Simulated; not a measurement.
Read the following structure.

```yaml
crystal:
  lattice:
    - [13.29502, 0.00000, 0.00000]
    - [0.00000, 4.01132, 0.00000]
    - [-0.40019, 0.00000, 10.26239]
  atoms:
    - { symbol: Al, position: [0.09063, 0.50000, 0.22910] }
    - { symbol: Al, position: [0.14618, 0.00000, 0.56244] }
    - { symbol: Al, position: [0.20173, 0.50000, 0.89577] }
    - { symbol: Ga, position: [0.31232, 0.00000, 0.06256] }
    - { symbol: Ga, position: [0.36787, 0.50000, 0.39589] }
    - { symbol: Ga, position: [0.42342, 0.00000, 0.72923] }
    - { symbol: As, position: [0.52105, 0.00000, 0.93746] }
    - { symbol: As, position: [0.40995, 0.00000, 0.27080] }
    - { symbol: As, position: [0.46550, 0.50000, 0.60413] }
    - { symbol: As, position: [0.13156, 0.00000, 0.10427] }
    - { symbol: As, position: [0.18711, 0.50000, 0.43761] }
    - { symbol: As, position: [0.24266, 0.00000, 0.77094] }
    - { symbol: Al, position: [0.59063, 0.00000, 0.22910] }
    - { symbol: Al, position: [0.64618, 0.50000, 0.56244] }
    - { symbol: Al, position: [0.70173, 0.00000, 0.89577] }
    - { symbol: Ga, position: [0.81232, 0.50000, 0.06256] }
    - { symbol: Ga, position: [0.86787, 0.00000, 0.39589] }
    - { symbol: Ga, position: [0.92342, 0.50000, 0.72923] }
    - { symbol: As, position: [0.02105, 0.50000, 0.93746] }
    - { symbol: As, position: [0.90995, 0.50000, 0.27080] }
    - { symbol: As, position: [0.96550, 0.00000, 0.60413] }
    - { symbol: As, position: [0.63156, 0.50000, 0.10427] }
    - { symbol: As, position: [0.68711, 0.00000, 0.43761] }
    - { symbol: As, position: [0.74266, 0.50000, 0.77094] }
```

**Give a crystallographic description of this input.**

Formula: AlGaAs₂. Space group: Cm (No. 8). Lattice: base-centred monoclinic. The cell comprises 6 formula units: 6 Al, 6 Ga, 12 As. Numbers of contacts at bonding distance: Al 3 to 4 (mean 3.7), Ga 2 to 4 (mean 3.3) and As 2 to 4 (mean 3.5).

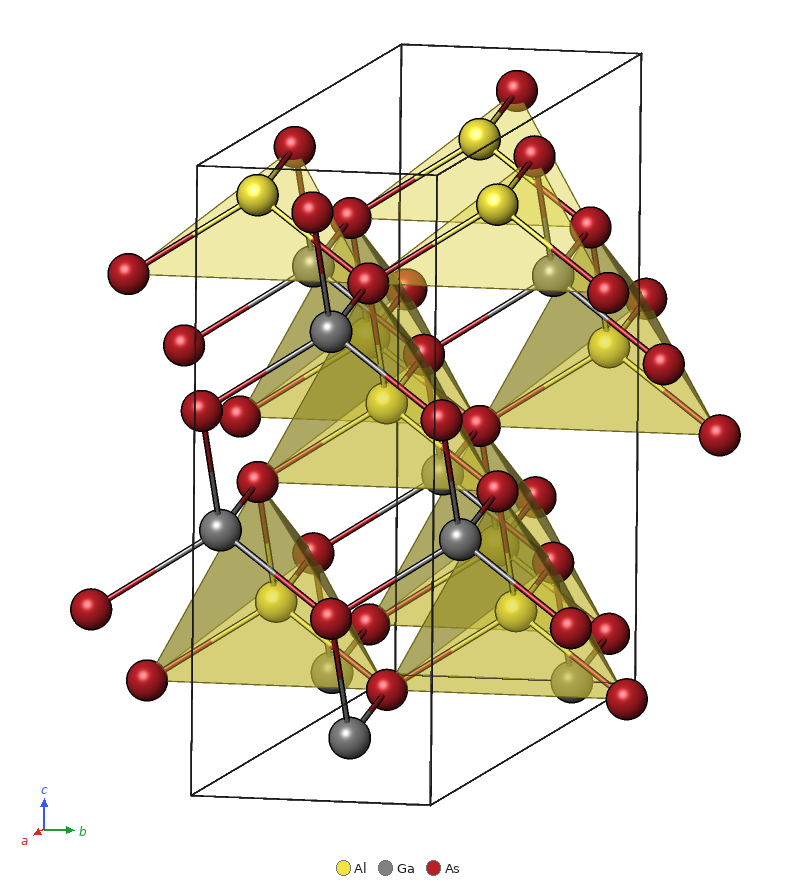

The crystal in a polyhedral representation, seen slightly off an axis. Thin lines show the conventional unit cell, with boundary atoms drawn in all their periodic places. Some atoms of the next cells are drawn as well.

The structure comes from a structure listed in the Materials Project. The cell was then strained or its atoms displaced on purpose. It was the input of a calculation with the program.

At this level of theory the run's own cell isn't at rest (force components up to 0.9 eV/Å), so its distances can differ from those at equilibrium, the more so the softer the solid.

The r2SCAN single point behind this (12 atoms in its input) needed 1.7 min of wall time on 2 threads of Intel Xeon at 2.7 GHz, with a peak memory of 1.6 GiB. The command was `dft run input.yaml --threads 2 --pin off --max-ram 5120MiB --backend cpu --events-out ev --progress --plain --runs-dir out`. The host was shared, so the time is rough. The program was a development build.
